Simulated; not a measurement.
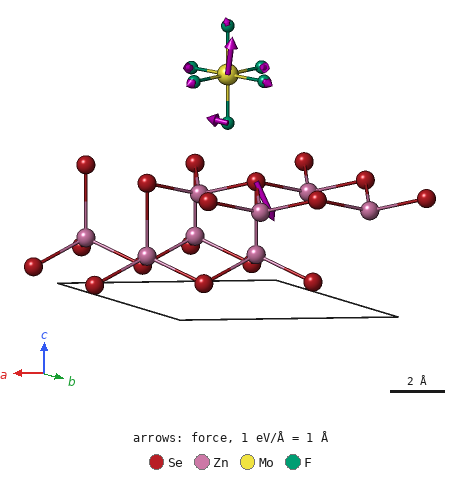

Starting geometry of a slab of composition Zn₈MoSe₈F₆ (cut from the F-43m phase) with the computed forces as purple arrows. The picture is a ball-and-stick view of the cell of the calculation, outlined in the plane, without the vacuum (origin shifted), seen from a free direction.

Case: 1 MoF6 a cell, upright, over a bridge Se-Zn site. The slab is the (1 1 1) face of ZnSe with MoF6 on it. 8 atoms are held fixed.

Level of theory: DFT PBE, scalar-relativistic, plane waves, PAW. Settings: plane-wave cutoff 420 eV; k-point mesh 2 × 2 × 1; occupations gaussian; smearing width 0.05 eV; no spin polarisation; dipole correction; atoms relaxed in a fixed cell; force threshold 0.04 eV/Å; at most 100 steps.

> What follows when this structure is relaxed?

It isn't relaxed: the largest force vector, on a Se atom, is 1.62 eV/Å. The final displacements have little in common with the starting forces (cosine between the two patterns 0.25). The atom that moves furthest is an F atom (1.16 Å at 75° to the normal (+c side)). By element the largest moves are F 1.16 Å, Zn 0.87 Å, Mo 0.42 Å, Se 0.22 Å. The cell stays as it was. Some distances before and after: F–Se 2.413 → 3.512 Å, F–Zn 3.019 → 2.211 Å, Se–Zn 2.761 → 2.541 Å, F–Mo 1.840 → 1.946 Å. Among the angles between lasting bonds that change: Zn–Se–Zn 73.9° → 98.8°, Zn–Se–Zn 73.9° → 94.5°, Zn–Se–Zn 73.9° → 91.7°. The energy falls by 0.671 eV per cell of the calculation in 17 geometry steps. Largest force component left free by the constraints: 1.5 eV/Å at the start, 0.03 eV/Å at the end. The run may lie on a higher electronic state than the lowest, so the end point isn't shown to be the ground-state structure. The run took 8 min on 4 threads of Intel(R) Xeon(R) Platinum 8488C (Sapphire Rapids), with other jobs on the host, peak memory 4.5 GiB.

Limits of the set-up: the periodic images lie only 8.1 Å apart, so the values are limited by the cell's size.
